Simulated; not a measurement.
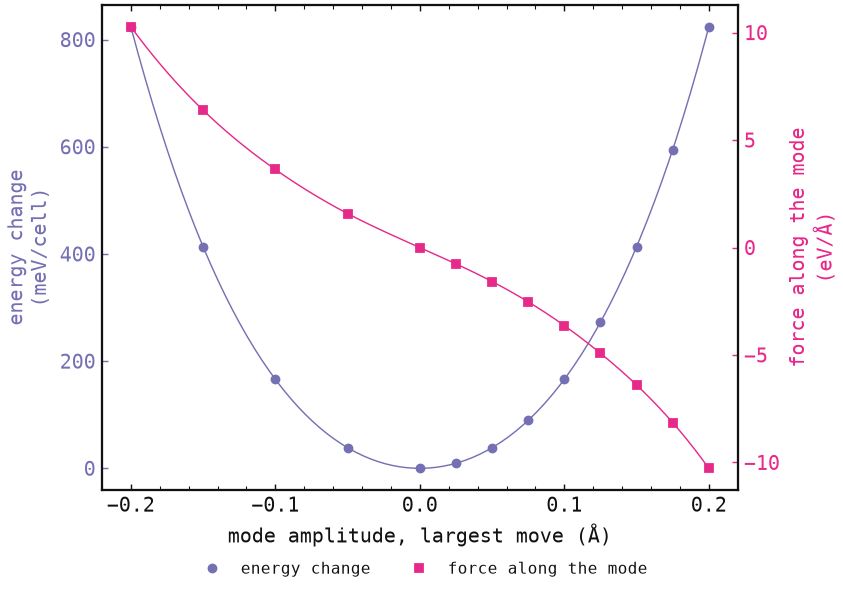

Figure. Energy change and force along the mode against mode amplitude for Pt, space group Im-3m (No. 229).

The points at mode amplitude −0.15, −0.05, 0.1 and 0.2 follow from computed ones by symmetry.

The energy rises on both sides of the starting structure, which is therefore the lowest of these points. The energy change is 824.0 meV/cell at mode amplitude −0.200 Å and 824.0 meV/cell at 0.200 Å; the lowest computed point is at mode amplitude 0.000 Å (0.0 meV/cell), and no other minimum shows. The force along the mode falls from 10.3 eV/Å at mode amplitude −0.200 Å to −10.3 eV/Å at 0.200 Å, and changes sign near 0.000 Å. The harmonic force constant k (E = k x²/2 near the start) is 29.9 eV/Å². The phonon wavenumber is 144 cm⁻¹.

Computed with an electronic-structure code: a normal mode of the cell frozen into a crystal at growing amplitude, by plane-wave density functional theory with PAW datasets, free energies less that of the undisturbed cell; scalar-relativistic. Level: r2SCAN, no spin polarisation.

- wave cutoff: 500 eV
- k mesh: 20×20×20
- occupations: Gaussian
- smearing width: 0.15 eV
- k shift: (0, 0, 0) (mesh steps)
- start: relaxed

The given structure:
```
CELL_PARAMETERS angstrom
0.00000 -3.13897 0.00000
-3.13897 0.00000 0.00000
0.00000 0.00000 -3.13897
ATOMIC_POSITIONS crystal
Pt 0.50000 0.50000 0.50000
Pt 0.00000 0.00000 0.00000
```

Displacement pattern for amplitude 1 (x, y, z for each atom, in the order of the cell):
```csv
atom,x,y,z
Pt1,0.58,0.58,0.58
Pt2,-0.58,-0.58,-0.58
```

Time and hardware: 9 of the runs behind this (r2SCAN single point; inputs of 2 atoms) needed 10 to 29 s of wall time each (median 27 s), on 2 threads of Arm Neoverse V1. Launch command: `dft run input.yaml --threads 2 --pin off --max-ram 5120MiB --backend cpu --events-out ev --progress --plain --runs-dir out`. The hosts were shared with other jobs. The program was a development build.
